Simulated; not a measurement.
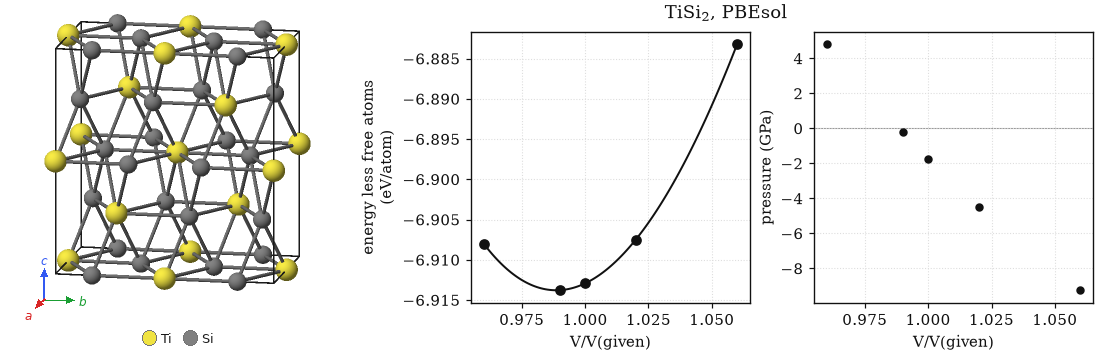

How it was computed, with an electronic-structure code: periodic Kohn-Sham DFT of a crystal at fixed atoms, scaled to the stated factor times the given cell; pressure positive in compression, energy less spherical unpolarised free atoms. Level: PBEsol.

```tsv
setting	value
method	all-electron LAPW
relativity	scalar
k mesh	8×8×8
occupations	Fermi–Dirac
smearing width	0.08 eV
basis error target	0.5 (meV/atom)
nucleus	Gaussian
```

Cell as given: a = 5.926 Å, b = 4.884 Å, c = 4.760 Å, α = 75.82°, β = 53.04°, γ = 51.14°; 6 atoms.

Figure. Energy less free atoms and pressure against V/V(given) for TiSi₂, space group Fddd (No. 70). The conventional cell is drawn beside the plot.

V(given) is 13.96 Å³/atom.

A third-order Birch–Murnaghan fit gives V0 = 13.80 Å³/atom, B0 = 153 GPa and B′ = 3.9. The energy less free atoms is −6.9080 eV/atom at V/V(given) 0.96 and −6.8832 eV/atom at 1.06; the lowest computed point is at V/V(given) 0.99 (−6.9138 eV/atom), and no other minimum shows among the points. The pressure falls from 4.8 GPa at V/V(given) 0.96 to −9.3 GPa at 1.06, and changes sign near 0.99.

Caveats: the atomic fractions, and in a volume scan the shape, are frozen while scaling, which makes layered, chain and framework solids too stiff.

Time and hardware: 5 timed runs behind this (inputs of 6 atoms) took 60 to 78 s of wall time each (median 61 s), on 2 threads of Arm Neoverse V1. Launch command: `dft run input.yaml --threads 2 --pin off --max-ram 8192MiB --backend cpu --events-out ev --progress --plain --runs-dir out`. The hosts were shared, and the program was a development build.
